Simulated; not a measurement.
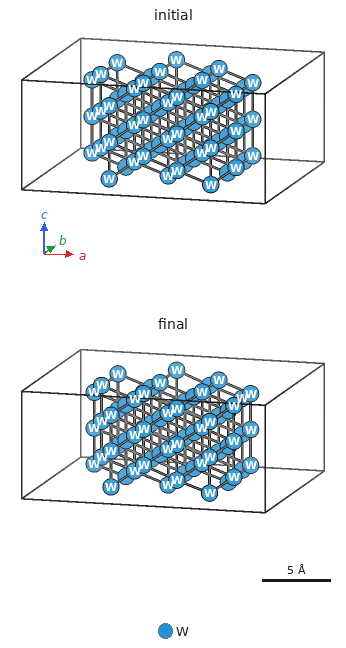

The structure of a wire of composition W before (top) and after (bottom) a relaxation, at one scale.

A ball-and-stick model of the 3 repeat of the cell, with the vacuum cut short (origin shifted), seen slightly off an axis.

Case: wire along [1 1 1], 23 atoms a period.

The calculation used DFT PBE, scalar-relativistic, plane waves, PAW. Set-up: plane-wave cutoff 420 eV; k-point mesh 1 × 1 × 19; occupations gaussian; smearing width 0.05 eV; no spin polarisation; cell relaxed at fixed a, b, alpha, beta, gamma; force threshold 0.02 eV/Å; at most 45 steps.

Question: What changed between the two?

Answer: The energy falls by 1.877 eV per cell of the calculation in 5 accepted moves (7 points after the start). Largest force component: 2.1 eV/Å at the start, 0.0093 eV/Å at the end. The line search rejected the trial step at point 4 of the run, counted from 0. The SCF was repeated once at an unchanged geometry on a basis and grid sized afresh for the cell, which shifted the energy by 3.2 meV per cell of the calculation at most. The atom that moves furthest relative to the centre of the atoms is a W atom (0.20 Å). Along the periodic axis the drawn cell goes c 8.271 → 8.100 Å (−2.1 %). Among the contacts that change: W–W 2.757 → 2.563 Å, W–W 3.184 → 3.021 Å, W–W 2.757 → 2.596 Å, W–W 3.184 → 3.049 Å. Among the angles between lasting bonds that change: W–W–W 109.5° → 113.4°, W–W–W 70.5° → 74.4°, W–W–W 180.0° → 176.1°.

The PBE cell relaxation behind this (23 atoms in its input) took 21 min (wall time) on 4 threads of Arm Neoverse V2, with a peak memory of 4.3 GiB. Command: `dft run input.yaml --threads 4 --pin off --max-ram 11264MiB --backend cpu --events-out ev --progress --plain --runs-dir out`. The host was shared with other jobs. The program was a development build.
